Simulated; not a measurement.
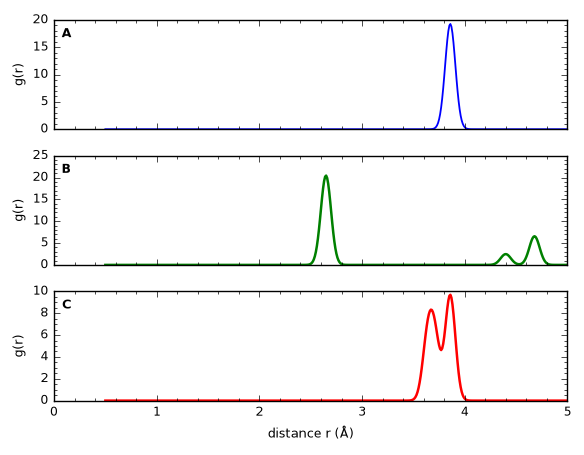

Partial pair correlation functions g(r) computed from the static structure of CdCl₂, each distance broadened by a Gaussian of σ = 0.05 Å. Structure used: the end point of a relaxation with the program, DFT PBE+D3(BJ), scalar-relativistic, plane waves, PAW.

```
CELL_PARAMETERS angstrom
3.85939 0.00000 0.00000
-1.92969 3.34233 0.00000
0.00000 0.00000 17.53148
ATOMIC_POSITIONS crystal
Cd 0.00000 0.00000 0.00000
Cl 0.00000 0.00000 0.74876
Cl 0.33333 0.66667 0.91791
Cd 0.66667 0.33333 0.33333
Cl 0.66667 0.33333 0.08209
Cl 0.00000 0.00000 0.25124
Cd 0.33333 0.66667 0.66667
Cl 0.33333 0.66667 0.41543
Cl 0.66667 0.33333 0.58457
```

The panels are unlabelled. Name the pair for each.

panel A is Cd–Cd (first distance 3.86 Å); panel B is Cd–Cl (first distance 2.65 Å); panel C is Cl–Cl (first distance 3.64 Å).

Give the first two coordination shells of each pair (distances closer than 0.12 Å counted as one shell; neighbours averaged over all atoms of the first element).

```json
{"pair": "Cd–Cd", "first shell (Å)": "3.86", "neighbours in it": "6 Cd per Cd", "second shell (Å)": "beyond the range", "neighbours in the second": "–"}
{"pair": "Cd–Cl", "first shell (Å)": "2.65", "neighbours in it": "6 Cl per Cd", "second shell (Å)": "4.40", "neighbours in the second": "2"}
{"pair": "Cl–Cl", "first shell (Å)": "3.64–3.71", "neighbours in it": "6 Cl per Cl", "second shell (Å)": "3.86", "neighbours in the second": "6"}
```

A run of the PBE+D3(BJ) cell relaxation behind this (3 atoms in its input) took 3.3 s (wall time) on 2 threads of Intel Xeon 6975P-C (Granite Rapids), with a peak memory of 0.41 GiB. The command was `dft run input.yaml --threads 2 --pin off --max-ram 6144MiB --backend cpu --events-out ev --progress --plain --runs-dir out`. The host was shared with other jobs. The program was a development build.
